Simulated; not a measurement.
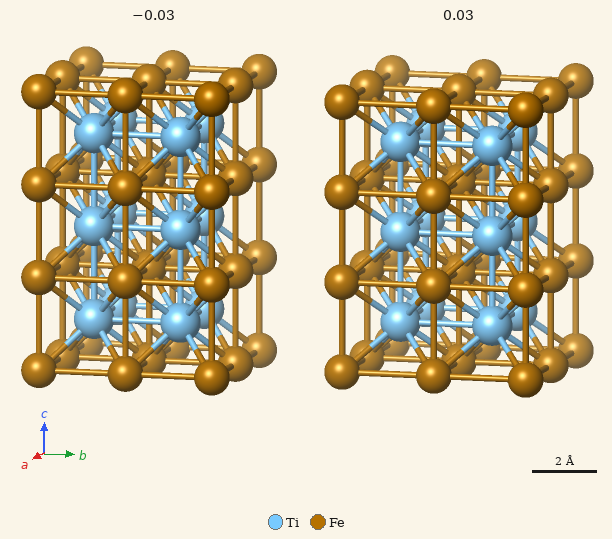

Solid TiFe (set up in Pm-3m), under biaxial strain in the a–b plane (c relaxed, atoms fixed by symmetry), with energies (extrapolated to zero smearing) counted from the relaxed crystal, which is the row at zero. The picture shows the first and the last member. Style: ball-and-stick. Shown: the cell of the calculation, repeated 2 × 2 × 3 with one cell outlined, slightly off an axis.

Computed with an electronic-structure code: DFT PBEsol, scalar-relativistic, plane waves, PAW. Settings: plane-wave cutoff 420 eV; k-point mesh 18 × 18 × 18; occupations gaussian; smearing width 0.1 eV; no spin polarisation; force threshold 0.008 eV/Å.

```
strain  energy (meV/atom)  a (Å)  c (Å)
 −0.03              34.20  2.829  2.969
 −0.02              14.94  2.858  2.949
 −0.01               3.68  2.887  2.932
   0.0               0.00  2.916  2.916
  0.01                  ?      ?      ?
  0.02              14.05  2.975  2.888
  0.03              30.99  3.004  2.875
```

Question: Fill in the missing row.

Answer: A parabola through three neighbouring rows (0.0, 0.02, 0.03) gives, with Lagrange weights, (0.3333)(0.00) + (1.0000)(14.05) + (−0.3333)(30.99) = 3.72 meV/atom. The calculation gives 3.57 meV/atom (a = 2.946 Å, c = 2.902 Å). The estimate is 0.15 meV/atom too high. From the first member to the last: Ti–Ti 2.829 → 3.004 Å, Fe–Fe 2.829 → 3.004 Å, Ti–Ti 2.969 → 2.875 Å.

The whole series:

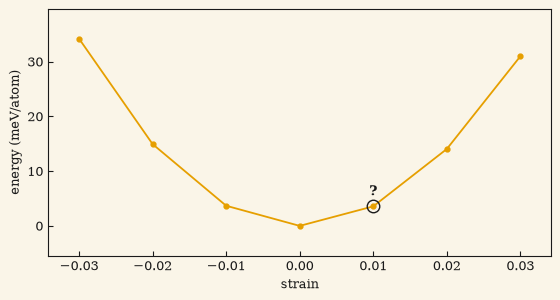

Whether another phase lies lower wasn't checked.

Limits of the set-up: an element that often carries a moment was run without spin polarisation.

Wall-clock times with 2 atoms in the input, where recorded: PBEsol single point, 5 s on one thread of Arm Neoverse V1; PBEsol cell relaxation (6 runs), 34 to 52 s each on one thread of Arm Neoverse V2. Launch command: `dft run input.yaml --threads 1 --pin off --max-ram 2560MiB --backend cpu --events-out ev --progress --plain --runs-dir out`. Each time covers all that its run computed. The hosts were shared, and the program was a development build.
